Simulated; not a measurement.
**Si: density, localisation and related maps**

Input file:

```
crystal:
  lattice:
    - [6.9196716515, -1.9253263176, -4.8854e-06]
    - [6.9196716515, 1.9253263176, -4.8854e-06]
    - [-0.7474552502, 0.0, 6.2911247157]
  atoms:
    - { symbol: Si, position: [0.055619557, 0.055619557, 0.8740774346] }
    - { symbol: Si, position: [0.944380443, 0.944380443, 0.1259225654] }
    - { symbol: Si, position: [0.559004606, 0.559004606, 0.65353915] }
    - { symbol: Si, position: [0.440995394, 0.440995394, 0.34646085] }
    - { symbol: Si, position: [0.2128300009, 0.2128300009, 0.0573104885] }
    - { symbol: Si, position: [0.7871699991, 0.7871699991, 0.9426895115] }
    - { symbol: Si, position: [0.7270864061, 0.7270864061, 0.5854694191] }
    - { symbol: Si, position: [0.2729135939, 0.2729135939, 0.4145305809] }
kpoints:
  mp_grid: { grid: [8, 8, 4] }
  band_path:
    path:
      - [0.0, 0.0, 0.0]
      - [-0.2696275217, 0.2696275217, 0.0]
      - [-0.7303724783, -0.2696275217, 0.0]
      - [-0.5, -0.5, 0.0]
      - [-0.5, -0.5, 0.5]
      - [-0.7354310099, -0.2645689901, 0.5]
      - [-0.2645689901, 0.2645689901, 0.5]
      - [0.0, 0.0, 0.5]
      - [-0.5, 0.0, 0.5]
      - [0.466146, 0.466146, -0.460937]
    npoints: 1
hamiltonian:
  xc: r2scan
scf:
  occupations: { method: fixed }
  n_extra_bands: 6
output:
  forces: true
  stress: true
  eigenvalues: true
  write_density: true
  write_potential: true
  elf: true
  volumetric_format: npy
```

Launched as:

```sh
dft run input.yaml --threads 4 --pin off --max-ram 5529MiB --backend cpu --events-out ev --progress --plain --runs-dir out
```

Below, planes, directions and counts refer to the conventional cell (a = 13.84 Å, b = 3.85 Å, c = 6.34 Å, α = 90.00°, β = 96.78°, γ = 90.00°).

Space group C2/m; a cell that goes back to a database of computed crystals (as listed there, or changed since), not necessarily the ambient phase; started from the database structure prototype, which need not be the ambient phase.

The calculation used DFT, r2SCAN, plane waves, PAW.

In a PAW calculation such maps are meaningful between the atoms, not at the nuclei.

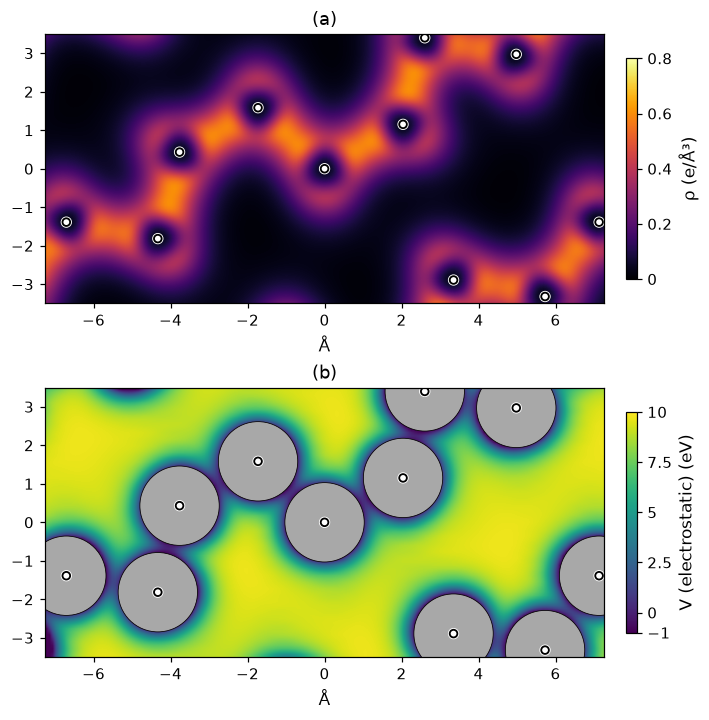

Figure 1. (a) valence electron density; (b) electrostatic potential energy of an electron on the (010) plane of the conventional cell. Circles mark the nuclei in the plane (Si). Grey discs cover the atomic cores in the potential map.

Interpret the plot.

- The section cuts through Si sites.
- Si–Si (2.34 Å): ρ at the midpoint is about 0.59 e/Å³.
- Si–Si (2.39 Å): ρ is about 0.56 e/Å³ halfway.
- Between the atoms the lowest density in this plane is 0.01 e/Å³.
- Outside the cores the potential energy rises away from the atoms and is highest about 2.6 Å from the nearest atoms; its zero is arbitrary.

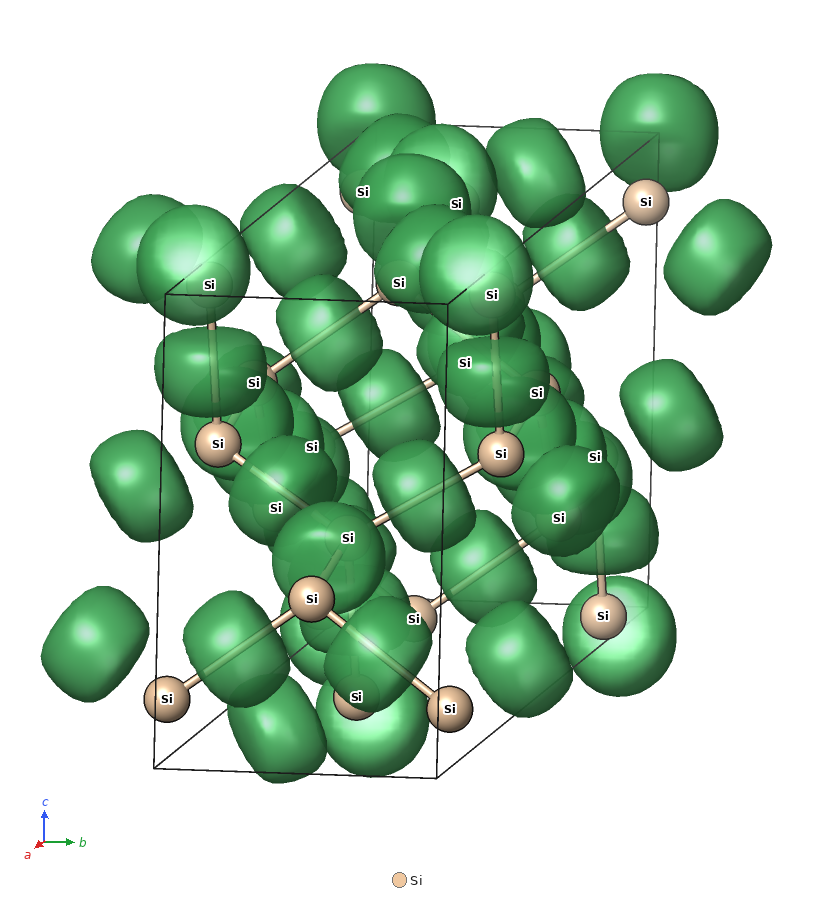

Figure 2. Isosurface of the ELF at 0.75 (green), seen slightly off an axis. Core shells and regions of very low density are left out. Sticks mark near contacts.

Describe the localisation domains.

The surface consists of 32 regions between bonded Si–Si atoms (shared pairs), counted in one cell of 16 atoms. Regions shared between cells count once. Profiles from the grid: Si–Si (2.32 Å): the ELF peaks at about 0.95 between the atoms, as expected for a covalent bond. Si–Si (2.38 Å): the ELF peaks at about 0.95 between the atoms; a shared electron pair.

Does the calculation make it a metal, or give it a gap?

It is gapped, with a Kohn–Sham gap of 0.41 eV on the k-point mesh, an upper bound to the gap of this method.

Timing: the r2SCAN single point behind this (8 atoms in its input) took 27 s of wall time on 4 threads of AMD EPYC (Zen 3), with a peak memory of 1.2 GiB. The host was shared with other jobs. The program was a development build.
